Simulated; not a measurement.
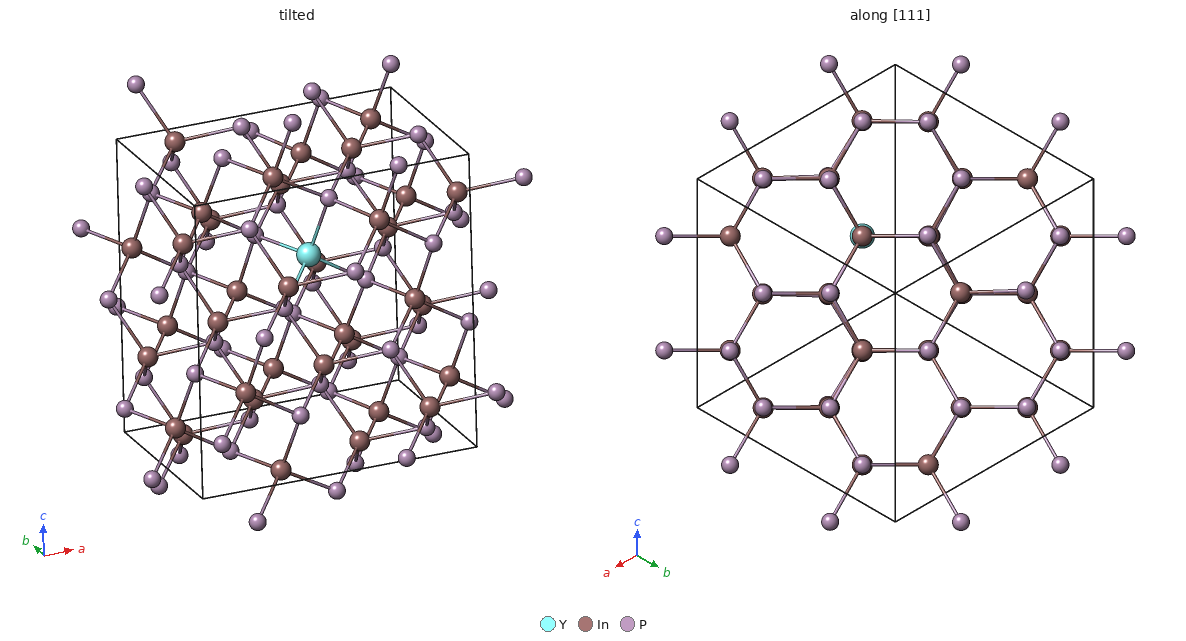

Drawn in the ball-and-stick manner and seen slightly off an axis and along [111]. The lines enclose the simulation cell; boundary atoms appear with their images. Some neighbours outside the box are added. Cell: a = 10.884 Å, b = 10.884 Å, c = 10.884 Å, α = 84.04°, β = 84.04°, γ = 84.04°.

Explain the picture.

- Its composition is YIn23P24.
- The symmetry is that of R3 (No. 146), on a rhombohedral (trigonal R) lattice.
- Counting shared atoms by their share gives 1 Y, 23 In, 24 P, or 48 atoms.
- The Y atoms are each bonded to four P in a tetrahedral arrangement at about 2.7 Å. Each In atom has four P in a tetrahedral arrangement at about 2.6 Å around it.
- By contacts within bonding range, the coordination numbers are P 4.
- The bonds build a three-dimensional framework.

Starting structure: a structure listed in the Materials Project, repeated into a supercell with a point defect put in. The atoms were relaxed in a fixed cell with DFT PBE, scalar-relativistic, plane waves, PAW.

Cost: a run of the PBE relaxation behind this (48 atoms in its input) took 3.7 min of wall time on 4 threads of Arm Neoverse V1, with a peak memory of 3.2 GiB. The host was shared, so the time is rough. The program was a development build.
